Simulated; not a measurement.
The input:

```yaml
crystal:
  lattice:
    - [1.4021288975, 0.8095194964, 6.9742947559]
    - [-1.4021288975, 0.8095194964, 6.9742947559]
    - [0.0, -1.6190389928, 6.9742947559]
  atoms:
    - { symbol: Ni, position: [0.0, 0.0, 0.0], spin: 1.0 }
    - { symbol: O, position: [0.378789, 0.378789, 0.378789] }
    - { symbol: O, position: [0.621211, 0.621211, 0.621211] }
hamiltonian:
  xc: pbe
  pseudopotentials: { kind: paw }
magnetization:
  spin_polarized: true
kpoints:
  mp_grid: { grid: [11, 11, 11] }
  band_path:
    path:
      - [[0.0, 0.0, 0.0], [0.5, 0.0, 0.0], [0.5, 0.175648454, -0.175648454]]
      - [[0.824351546, 0.5, 0.175648454], [0.5, 0.5, 0.5], [0.0, 0.0, 0.0], [0.337824227, 0.0, -0.337824227]]
      - [[0.662175773, 0.337824227, 0.0], [0.5, 0.5, 0.0], [0.662175773, 0.662175773, 0.175648454], [0.5, 0.5, 0.5]]
      - [[0.5, 0.0, 0.0], [0.824351546, 0.337824227, 0.337824227]]
    npoints: 14
scf:
  occupations: { method: fermi_dirac, width: 0.05 }
  n_extra_bands: 7
output:
  forces: true
  stress: true
  eigenvalues: true
  fatbands: false
  write_density: true
  write_potential: true
  elf: true
  volumetric_format: npy
```

System: NiO₂, space group R-3m (No. 166), 3 atoms in the primitive cell.

Level of theory: PBE, built-in PAW, collinear spin, ferromagnetic start that ends with little or no moment, no spin-orbit coupling, 11×11×11 k mesh, 420 eV cutoff.

What does the calculation give for the electronic structure? The path is Γ–L–B1|B–Z–Γ–X|Q–F–P1–Z|L–P.

The bands leave a gap. The gap along this path is 1.32 eV and indirect, from the valence-band top between B and Z to the conduction-band bottom between P1 and Z; the smallest direct gap is 1.52 eV, between P1 and Z. At Z the top valence band lies only 0.09 eV lower. The top valence band spans 0.9 eV and the lowest conduction band 1.1 eV. The direct gaps are 2.65 eV at P1, 2.65 eV at P and 2.51 eV at Z.

LDA, GGA and most meta-GGA functionals understate gaps. The cell comes from a database of computed structures, and whether it is the stable form of this composition wasn't checked. In reduced coordinates of the cell that was run, L is (0.5, 0, 0), B1 is (0.5, 0.176, −0.176), B is (0.824, 0.5, 0.176), Z is (0.5, 0.5, 0.5), X is (0.338, 0, −0.338), Q is (0.662, 0.338, 0), F is (0.5, 0.5, 0), P1 is (0.662, 0.662, 0.176) and P is (0.824, 0.338, 0.338).

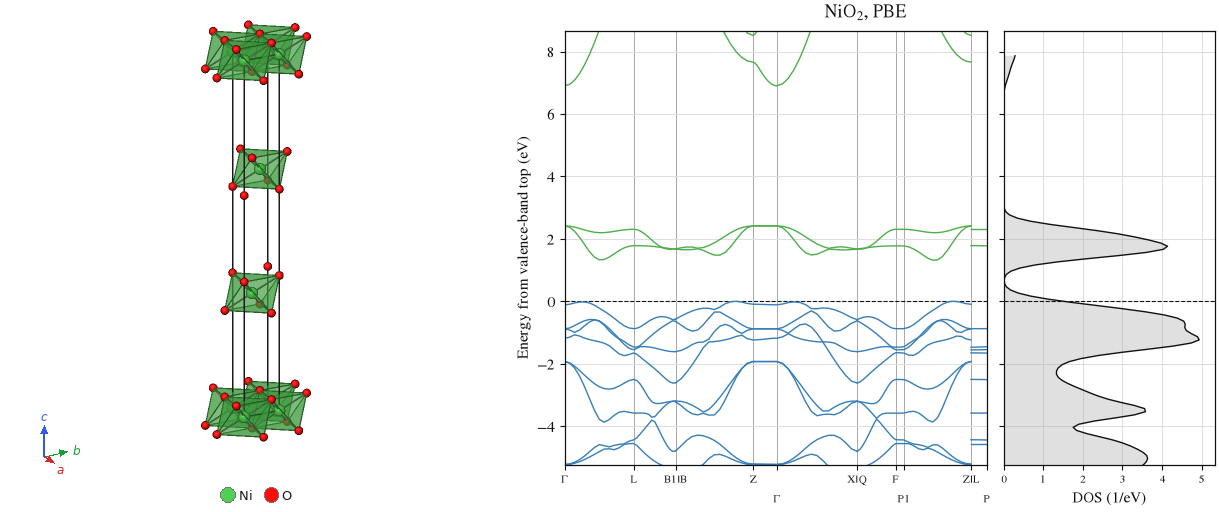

Band structure and density of states, beside the structure. Energies are counted from the top of the valence band. The DOS curve is built from the levels of the k mesh with Gaussians 0.55 eV wide, which also blur the band edges; ripples of that width can come from the mesh.

Timing: the PBE band structure behind this (3 atoms in its input) took 30 s on 2 threads of Arm Neoverse N1, with a peak memory of 0.54 GiB. The command was `dft run input.yaml --threads 2 --pin off --max-ram 5632MiB --backend cpu --events-out ev --progress --plain --runs-dir out`. The host was shared, and the program was a development build.
